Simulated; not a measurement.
## SiC: 8 runs along one coordinate

System: SiC (Cm, 8 atoms in the cell).
Method: DFT PBE, scalar-relativistic, plane waves, PAW, no spin polarisation.

The 8 runs differ only in the geometry, by a strain of the cell at fixed fractional positions. Against run 5, the strain is εyy = −0.01 η, εyz = η and εzz = −0.01 η. The structure derives from a Materials Project entry.

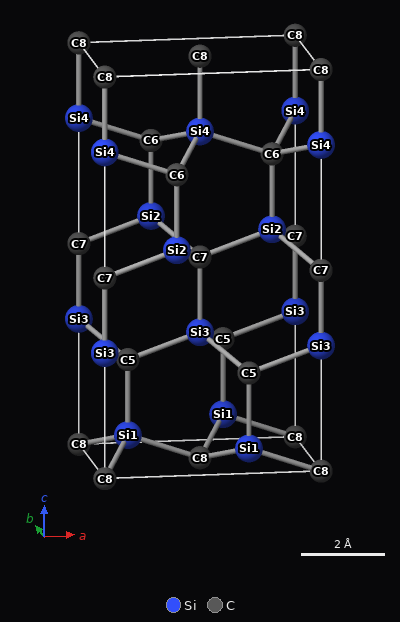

Figure 1. The structure of run 5 (ball-and-stick view of the cell 2 times as large as that of the calculation, set on its symmetry axes, seen slightly off an axis; atoms are numbered from 1 in the order of the input).

### Input of run 5
```yaml
crystal:
  lattice:
    - [3.0941201807, 0.0, 0.0]
    - [-1.5470600903, 2.6795866789, 0.0301453501]
    - [0.0, 0.113955066, 10.1293391985]
  atoms:
    - { symbol: Si, position: [0.6666666667, 0.3333333333, 0.9378441878] }
    - { symbol: Si, position: [0.3333333333, 0.6666666667, 0.4378441878] }
    - { symbol: Si, position: [0.0, 0.0, 0.6878995565] }
    - { symbol: Si, position: [0.0, 0.0, 0.1878995565] }
    - { symbol: C, position: [0.6666666667, 0.3333333333, 0.7498074459] }
    - { symbol: C, position: [0.3333333333, 0.6666666667, 0.2498074459] }
    - { symbol: C, position: [0.0, 0.0, 0.5004478098] }
    - { symbol: C, position: [0.0, 0.0, 0.0004478098] }
basis:
  ecutwfc: 420
kpoints:
  mp_grid: { grid: [12, 12, 4] }
hamiltonian:
  xc: pbe
scf:
  occupations: { method: gaussian, width: 0.05 }
output:
  forces: true
  stress: true
  eigenvalues: true
```

Command:
```bash
dft run input.yaml --threads 2 --pin off --max-ram 5120MiB --backend cpu --events-out ev --progress --plain --runs-dir out
```

Run 6 differs from it as follows:
```diff
-    - [-1.5470600903, 2.6795866789, 0.0301453501]
-    - [0.0, 0.113955066, 10.1293391985]
+    - [-1.5470600903, 2.6795866789, 0.0502422502]
+    - [0.0, 0.18992511, 10.1293391985]
```

### Results, with one run withheld

```tsv
run	strain parameter η (%)	free energy per atom, from the lowest run given (meV)	pressure (GPa)	gap on the mesh (eV)
1	−4.1255	19.46	0.31	1.90
2	−2.6253	4.63	0.08	2.10
3	−0.7501	0.00	0.01	2.21
4	−0.3750	0.93	0.02	2.18
5	0.0000	2.47	0.04	2.14
6	0.7501	?	?	?
7	1.1251	10.81	0.17	2.01
8	1.5002	14.83	0.24	1.96
```

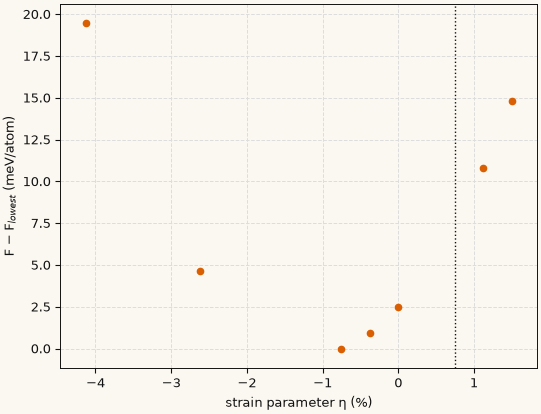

Figure 2. Free energy per atom of the runs given; the dotted line marks run 6.

Estimate the energy of run 6 from the others.

A cubic polynomial in the coordinate, fitted to the 7 runs given, misses them by under 0.01 meV per atom. With x = η + 0.7501, it reads F = −0.00025854 + 1.6487 x + 2.196 x² − 0.00014984 x³ (meV per atom). At run 6 it gives 7.41 meV per atom, and the run itself gives 7.41. The fit has its minimum at η = −1.1255 %. The gap on the mesh lies between 1.90 eV (run 1) and 2.21 eV (run 3); run 6 has 2.05 eV. These are gaps of this functional on this mesh, which can miss the band edges; they aren't the measured gap.

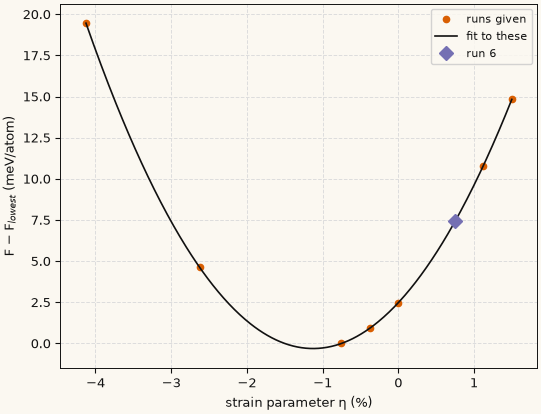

Figure 3. The fit and the withheld run.

### Output, shortened to warnings, some set-up lines, iterations and results (run 6)
```
Basis set: ecut = 420 eV, 1629 PW (Γ), exchange–correlation on 48×48×144 points (8 copies of the dense FFT grid, shifted against one another)
Symmetry: 2 space group operations
k-points: 164 of 576 (time reversal used)
Initial density: superposition of atomic densities (neutral atoms: chi_scale 0, normalization atom), corrected by the library's trained network
[...]
SCF iter   1: F=—  HF=-3548.584756 eV  |F-HF|=—  |Δ(HF+E_count)|=         —  Δρ=2.80e-3  dr2=7.11e-3  ethr=1.77e-3  ⟨swp⟩=6.3  Hψ=22221  notcnv=0  defer=27
SCF iter   2: F=—  HF=-3548.584458 eV  |F-HF|=—  |Δ(HF+E_count)|=   2.98e-4  Δρ=7.59e-4  dr2=2.50e-4  ethr=2.22e-5  ⟨swp⟩=2.2  Hψ=7588  notcnv=0  defer=129
SCF iter   3: F=—  HF=-3548.584671 eV  |F-HF|=—  |Δ(HF+E_count)|=   2.13e-4  Δρ=3.06e-4  dr2=3.55e-5  ethr=7.81e-7  ⟨swp⟩=2.3  Hψ=6176  notcnv=0  defer=23
SCF iter   4: F=—  HF=-3548.584631 eV  |F-HF|=—  |Δ(HF+E_count)|=   3.99e-5  Δρ=5.52e-5  dr2=5.38e-6  ethr=1.11e-7  ⟨swp⟩=2.0  Hψ=5981  notcnv=0  defer=23
SCF iter   5: F=—  HF=-3548.584631 eV  |F-HF|=—  |Δ(HF+E_count)|=   8.37e-8  Δρ=1.73e-5  dr2=1.93e-7  ethr=1.68e-8  ⟨swp⟩=2.0  Hψ=5258  notcnv=0  defer=23
SCF iter   6: F=-3548.584631 eV  HF=-3548.584631 eV  |F-HF|=1.14e-8  |Δ(HF+E_count)|=   2.54e-7  Δρ=3.89e-6  dr2=7.97e-9  ethr=3.13e-10  ⟨swp⟩=8.7  Hψ=17147  notcnv=0
SCF 1 converged in 6 iterations: F = -3548.584631 eV  dr2 = 7.97e-9
SCF converged after 6 iterations
Free energy (F): -3548.584631 eV
Harris-Foulkes:  -3548.584631 eV  (|F-HF|=1.14e-8)
Internal energy: -3548.584631 eV  (E = F + TS)
E sigma→0 (E₀):  -3548.584631 eV
Fermi energy:    10.496618 eV
--- Per-component energies (eV) ---
  E_band       = 110.307922
  E_kinetic    = 539.843294
  E_local      = -422.589731  (includes V_loc(G=0)·N_el)
  E_nonlocal   = 206.640404
  E_hartree    = 129.589204
  E_xc         = -421.035309
  E_vxc        = -436.211587  (∫ρ·V_xc dr)
  E_paw        = -2448.068623  (= ΣΔE_a)
  E_vpaw       = -36.552713  (= ΣTr[D̂ρ^β])
  E_aug_tail   = 0.000050  (compensation charges beyond the density's cutoff)
  E_ewald      = -1132.963920
  E_smearing   = -0.000000  (= −TS)
  E_closure    = 0.000000  (closes the sum)
  Σ components = -3548.584631   (vs F -3548.584631, Δ=0.00e0)
--- Forces (eV/Å), atoms counted from 1 ---
  atom   1  Si     0.00000000     0.15271282    -0.00889630
  atom   2  Si     0.00000000     0.19701983    -0.00911709
  atom   3  Si     0.00000000     0.21080455    -0.00733899
  atom   4  Si     0.00000000     0.18488136    -0.00795748
  atom   5  C     -0.00000000    -0.23194157     0.01056332
  atom   6  C     -0.00000000    -0.17319122     0.00984620
  atom   7  C     -0.00000000    -0.18344862     0.00620082
  atom   8  C     -0.00000000    -0.15683276     0.00669509
  max |Σ_I F_I| component: 4.43e-6 eV/Å
--- Stress (GPa, compression-positive) ---
        0.089682       0.000000      -0.000000
        0.000000       0.087278      -6.282598
       -0.000000      -6.282598       0.186214
  P = ⅓ Tr σ = 0.1211 GPa (1.211 kbar)
```

Time and hardware: 8 timed runs behind this (PBE single point; inputs of 8 atoms) needed 6.1 to 6.7 s of wall time each (median 6.4 s), on 2 threads of Intel Xeon 6975P-C (Granite Rapids). The hosts were shared with other jobs. The program was a development build.
